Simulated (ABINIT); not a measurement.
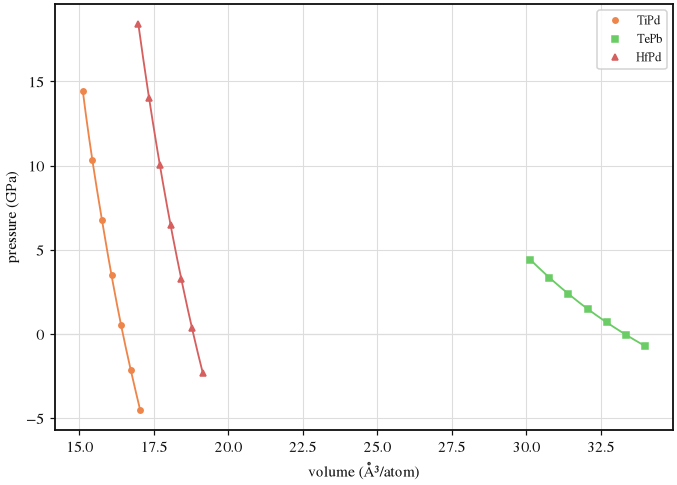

The figure shows the pressure against volume, with one curve for each compound, for HfPd, TePb and TiPd (all in space group Pm-3m (No. 221)).

Computed with ABINIT 10.8.3: plane-wave DFT, no spin polarisation; energies at scaled volumes of the given cell, shape and fractions fixed, counted from the fit's minimum, third-order Birch-Murnaghan fit. Level: RPBE.

- occupations: Fermi–Dirac
- smearing width: 0.05 eV
- potentials: JTH PAW PBE v2.0

Settings that differ: TiPd: wave cutoff 626 eV, k mesh 8×8×8; TePb: wave cutoff 599 eV, k mesh 7×7×7; HfPd: wave cutoff 626 eV, k mesh 8×8×8.

Give the values behind the plot as a table.

TiPd:
| volume (Å³/atom) | pressure (GPa) |
| --- | --- |
| 15.11 | 14.45 |
| 15.44 | 10.33 |
| 15.76 | 6.78 |
| 16.08 | 3.49 |
| 16.40 | 0.52 |
| 16.72 | −2.12 |
| 17.04 | −4.54 |

TePb:
| volume (Å³/atom) | pressure (GPa) |
| --- | --- |
| 30.13 | 4.42 |
| 30.77 | 3.35 |
| 31.41 | 2.38 |
| 32.05 | 1.49 |
| 32.70 | 0.69 |
| 33.34 | −0.04 |
| 33.98 | −0.71 |

HfPd:
| volume (Å³/atom) | pressure (GPa) |
| --- | --- |
| 16.98 | 18.44 |
| 17.34 | 14.03 |
| 17.70 | 10.06 |
| 18.06 | 6.48 |
| 18.42 | 3.26 |
| 18.78 | 0.33 |
| 19.14 | −2.33 |

Caveats: pressures at fixed basis lie under the slope of the energies; spin-orbit coupling left out, heavy elements (TePb).

Time and hardware: 3 timed runs behind this (RPBE equation of state; inputs of 2 atoms) needed 1.8 to 10 min of wall time each, on one thread of Arm Neoverse N1 or Arm Neoverse V1. Launch command: `abinit run.abi > log 2>&1`. The hosts were shared with other jobs.
